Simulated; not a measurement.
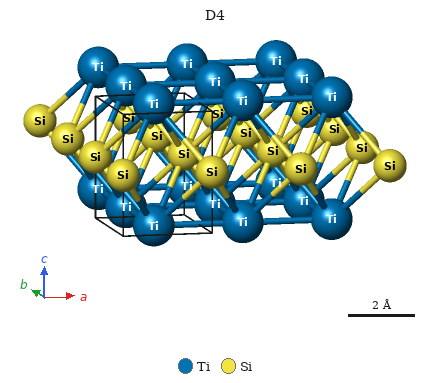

Solid TiSi (set up in Cmmm), relaxed (cell and atoms) with several dispersion corrections. The picture shows the result with D4. A ball-and-stick model of the cell of the calculation, repeated 3 × 3 × 1 with one cell outlined, seen slightly off an axis.

Computed with an electronic-structure code: PBE, built-in PAW. (plane-wave cutoff 420 eV; k-point mesh 10 × 10 × 7; occupations fermi-dirac; smearing width 0.05 eV; no spin polarisation; cell and atoms relaxed; force threshold 0.01 eV/Å)

```json
{"dispersion correction": "D4", "volume (Å³/atom)": "14.202", "a (Å)": "2.749", "c (Å)": "3.799"}
{"dispersion correction": "none", "volume (Å³/atom)": "14.625", "a (Å)": "2.784", "c (Å)": "3.819"}
{"dispersion correction": "D3(BJ)-ATM", "volume (Å³/atom)": "?", "a (Å)": "?", "c (Å)": "?"}
{"dispersion correction": "D3(BJ)", "volume (Å³/atom)": "13.887", "a (Å)": "2.718", "c (Å)": "3.793"}
```

> Estimate the missing row from the others, and compare with the calculation.

With D3(BJ)-ATM the volume falls between D3(BJ) (13.887) and D4 (14.202). The calculation gives 14.017 Å³/atom (a = 2.729 Å, c = 3.799 Å). In order of volume: D3(BJ) < D3(BJ)-ATM < D4 < none; the spread is 5.3 %.

Whether another phase lies lower wasn't checked.

Timing: 4 timed runs behind this (inputs of 2 atoms) needed 5.6 to 8.9 s of wall time each, on 2 threads of Arm Neoverse V2. Of these: PBE cell relaxation, 5.6 s; PBE+D3(BJ) cell relaxation, 8.3 s; PBE+D4 cell relaxation, 8.6 s. This isn't a like-for-like benchmark. The hosts were shared, so the times are rough. The program was a development build.
